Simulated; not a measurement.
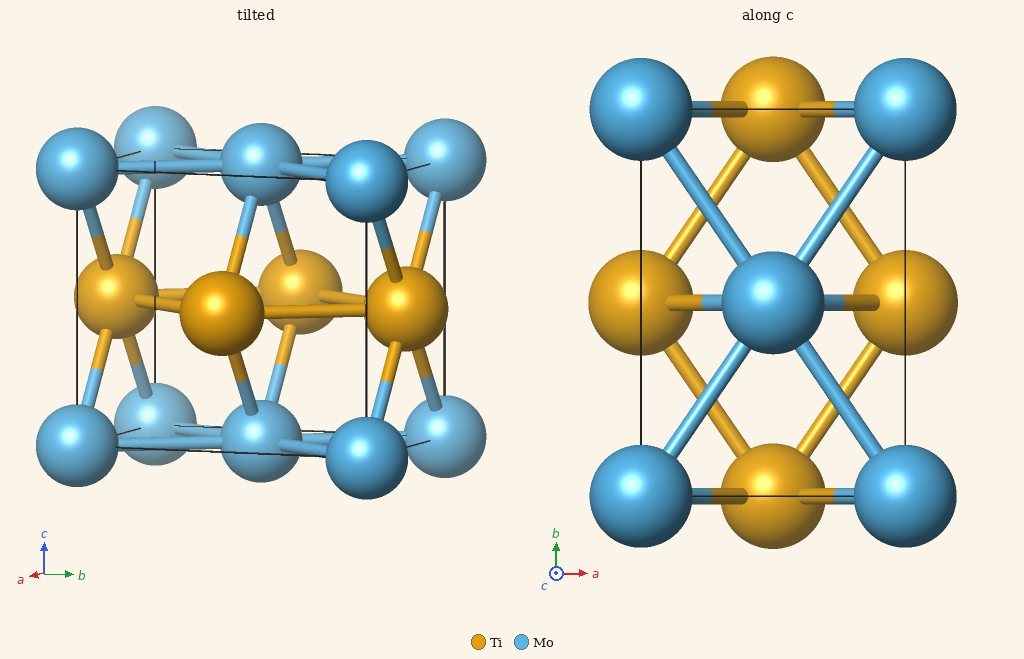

Crystal structure, ball-and-stick style, seen slightly off an axis and along the c axis. The frame is the conventional unit cell; atoms at its boundary are shown with their periodic copies.

Connected in the drawing: Mo–Mo up to 3.00 Å, Mo–Ti up to 2.94 Å, Ti–Ti up to 3.00 Å (cut-off distances).

> What is the chemical formula?

TiMo. The cell holds 2 Ti, 2 Mo, counting shared atoms by their share.

> Identify the Bravais lattice.

Base-centred orthorhombic.

> Give the space group.

Cmmm (No. 65), with Ti on 2c and Mo on 2a.

> What is the topology of the bonding, in broad terms?

The bonds build a three-dimensional framework.

The structure comes from a structure listed in the Materials Project. The cell was then strained or its atoms displaced on purpose. It was run through an electronic-structure code as a DFT input.

At this level of theory the cell isn't at rest (compressed, at 6 GPa), so its distances can differ from those at equilibrium, the more so the softer the solid.

Run time: the PBE single point behind this (4 atoms in its input) needed 24 s of wall time on one thread (processor not recorded). The program was a development build.
